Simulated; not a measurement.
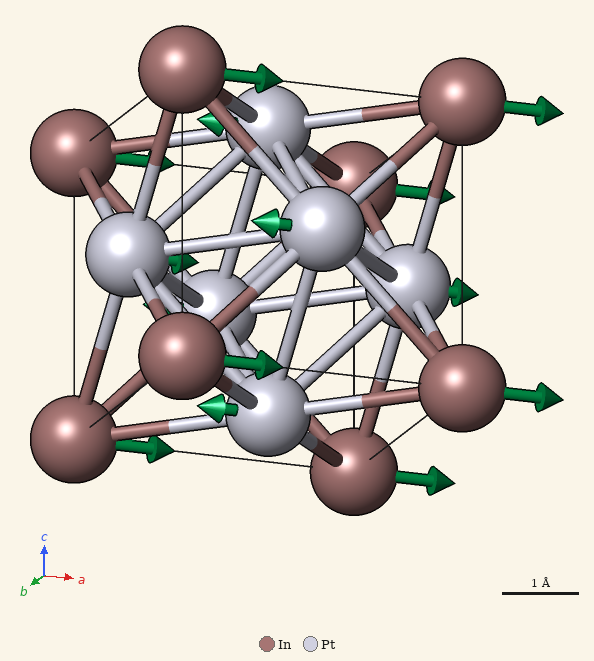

One vibrational mode of crystalline InPt3 at the zone centre. Displacements are drawn as green arrows; their common scale and sign are arbitrary. A ball-and-stick model of the cell of the calculation, seen from a free direction.

These are results of DFT PBEsol, scalar-relativistic, plane waves, PAW, not measurements. Set-up: plane-wave cutoff 420 eV; k-point mesh 10 × 10 × 10; occupations fermi dirac; smearing width 0.15 eV; no spin polarisation.

The frequencies depend somewhat on the k-mesh and the smearing.

What mode is this, and where does it lie in the spectrum?

This is the T₁u mode (triply degenerate; one member of the set is drawn) at 5.57 THz, the highest optical level, infrared-active by symmetry. All motion is along a; the kinetic energy is shared as Pt 63 %, In 37 %. In this calculation the crystal has no gap, so free carriers would screen its infrared response.

Cost: a run of the PBEsol phonon calculation behind this took 4.3 min of wall time on one thread of Arm Neoverse V1, with a peak memory of 1.8 GiB. The host was shared with other jobs. The program was a development build.
